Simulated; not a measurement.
The structure in question:

```cif
data_structure
_symmetry_space_group_name_H-M 'P 1'
_symmetry_Int_Tables_number 1
_cell_length_a 5.7982
_cell_length_b 5.7982
_cell_length_c 14.6492
_cell_angle_alpha 90.000
_cell_angle_beta 90.000
_cell_angle_gamma 120.000
_cell_volume 426.52
loop_
_atom_site_label
_atom_site_type_symbol
_atom_site_fract_x
_atom_site_fract_y
_atom_site_fract_z
_atom_site_occupancy
Ca1 Ca 0.00000 0.00000 0.00000 1
Sn1 Sn 0.33333 0.66667 0.16667 1
F1 F 0.41677 0.43991 0.24454 1
F2 F 0.56009 0.97687 0.24454 1
F3 F 0.64353 0.75011 0.08880 1
F4 F 0.10657 0.35647 0.08880 1
F5 F 0.24989 0.89343 0.08880 1
F6 F 0.02313 0.58323 0.24454 1
Ca2 Ca 0.66667 0.33333 0.33333 1
Sn2 Sn 0.00000 0.00000 0.50000 1
F7 F 0.08344 0.77324 0.57787 1
F8 F 0.22676 0.31020 0.57787 1
F9 F 0.31020 0.08344 0.42213 1
F10 F 0.77324 0.68980 0.42213 1
F11 F 0.91656 0.22676 0.42213 1
F12 F 0.68980 0.91656 0.57787 1
Ca3 Ca 0.33333 0.66667 0.66667 1
Sn3 Sn 0.66667 0.33333 0.83333 1
F13 F 0.75011 0.10657 0.91120 1
F14 F 0.89343 0.64353 0.91120 1
F15 F 0.97687 0.41677 0.75546 1
F16 F 0.43991 0.02313 0.75546 1
F17 F 0.58323 0.56009 0.75546 1
F18 F 0.35647 0.24989 0.91120 1
```

Characterise the structure given above.

Composition: CaSnF$_{6}$. It is rhombohedral (trigonal R), space group R-3 (No. 148). Counting shared atoms by their share gives 3 Ca, 3 Sn, 18 F, or 24 atoms. The polyhedra are SnF6 octahedra; they share no atoms with one another. Around each Ca lie six F in an octahedral arrangement at 2.25 Å. About every Sn there are six F in an octahedral arrangement at 1.97 Å. F bonds to one Sn and one Ca in a bent arrangement (1.97 Å to Sn, 2.25 Å to Ca). With all bonds counted the structure is a three-dimensional framework. Leaving out the bonds to Ca, what remains is separate SnF6 groups.

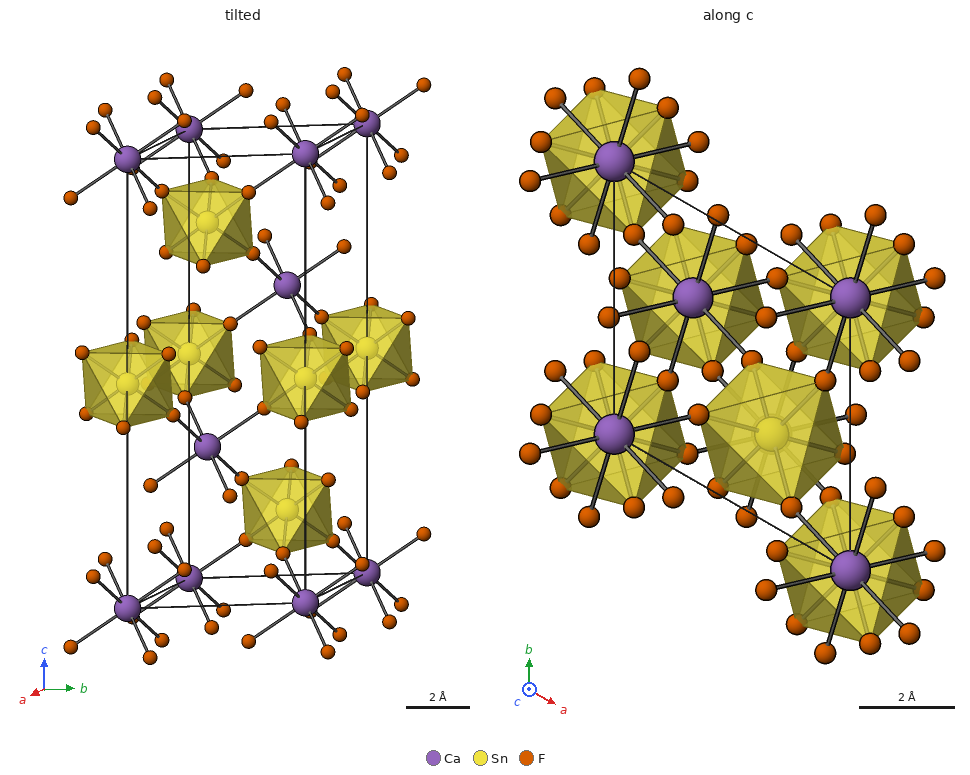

The figure gives a polyhedral picture of the atoms, viewed slightly off an axis and along the c axis. The conventional unit cell is drawn as a box. Some neighbours outside the box are added.

The structure comes from a structure listed in the Materials Project. Earlier steps of the study may have refined or changed the cell and positions. It was run through an electronic-structure code as a DFT input.

A run of the PBE single point behind this (8 atoms in its input) took 1.6 s (wall time) on 4 threads of Intel Xeon 6975P-C (Granite Rapids), with a peak memory of 0.59 GiB. The command was `dft run input.yaml --threads 4 --pin off --max-ram 9216MiB --backend cpu --events-out ev --progress --plain --runs-dir out`. The host was shared with other jobs. The program was a development build.
